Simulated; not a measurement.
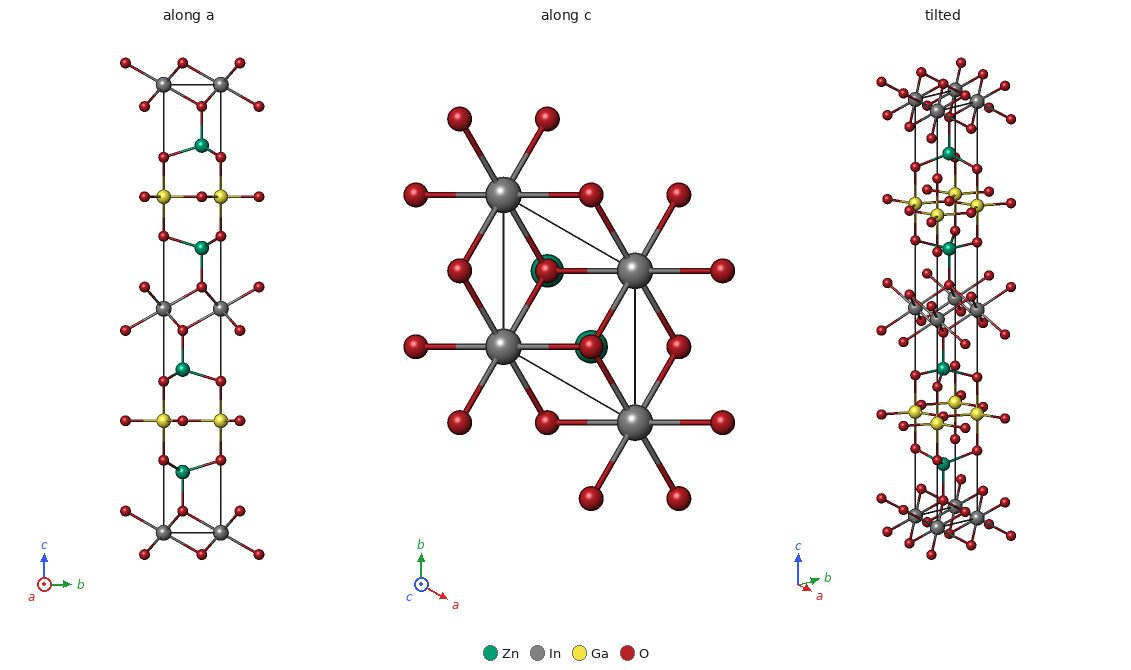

Ball-and-stick drawing of the structure, looking along the a axis, along the c axis and slightly off an axis. The conventional unit cell is drawn as a box. Some neighbours outside the box are added.

Describe the arrangement of the atoms.

- Formula: Zn$_{2}$InGaO$_{5}$.
- The lattice is primitive hexagonal and the space group P6_3/mmc (No. 194).
- The cell has 18 atoms, namely 4 Zn, 2 In, 2 Ga, 10 O.
- Zn is linked to four O in a tetrahedral arrangement. Each In atom has six O in a distorted octahedral arrangement around it. Ga is linked to five O in a trigonal bipyramidal arrangement. O takes three kinds of site: 4f with three In and one Zn in a distorted tetrahedral arrangement; 4e with three Zn and one Ga in a tetrahedral arrangement; 2d with three Ga in a trigonal planar arrangement.
- The bonds build a three-dimensional framework.

The cell started as a structure listed in the Materials Project. It was relaxed at fixed volume with the program, DFT r2SCAN, scalar-relativistic, plane waves, PAW.

At this level of theory the run's own cell isn't at rest (compressed, at 12 GPa), so its distances can differ from those at equilibrium, the more so the softer the solid.

Cost: the r2SCAN fixed-volume relaxation behind this (18 atoms in its input) took 1.8 min of wall time on 4 threads of Intel Xeon Platinum 8259CL (Skylake/Cascade Lake), with a peak memory of 1.8 GiB. The command was `dft run input.yaml --threads 4 --pin off --max-ram 10240MiB --backend cpu --events-out ev --progress --plain --runs-dir out`. The host was shared, so the time is rough. The program was a development build.
